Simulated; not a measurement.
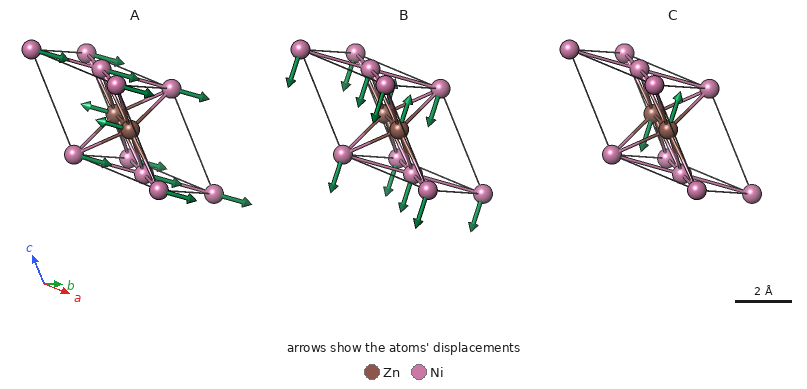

Three modes of solid ZnNi at the zone centre of a doubled cell, in no order (one member of each degenerate set). Displacements are drawn as green arrows; their common scale and sign are arbitrary. A ball-and-stick model of the cell of the calculation, seen from a free direction.

All numbers below come from an electronic-structure code, DFT PBE, scalar-relativistic, plane waves, PAW. Settings: plane-wave cutoff 420 eV; k-point mesh 18 × 18 × 18; occupations gaussian; smearing width 0.15 eV; no spin polarisation.

Order them from the lowest to the highest frequency (imaginary ones first).

C (178 cm⁻¹), A (208 cm⁻¹), B (247 cm⁻¹). C, non-degenerate: The Ni atoms stay at rest; all motion is along [1 1 2] of the drawn cell; atoms of one kind move against one another, with no net shift of their sublattice. A, doubly degenerate: The Ni sublattice moves against the Zn sublattice, along [1 1 0] of the drawn cell; the kinetic energy is shared as Ni 53 %, Zn 47 %. B, non-degenerate: The Ni sublattice moves against the Zn sublattice, along [1 1 2] of the drawn cell; the kinetic energy is shared as Ni 53 %, Zn 47 %. The crystal is metallic in this run.

Time and hardware: the PBE phonon run behind this needed 7.7 min of wall time on 2 threads of Arm Neoverse N1, with a peak memory of 1.5 GiB. The command was `dft run input.yaml --threads 2 --pin off --max-ram 5120MiB --backend cpu --events-out ev --progress --plain --runs-dir out`. The host was shared with other jobs. The program was a development build.
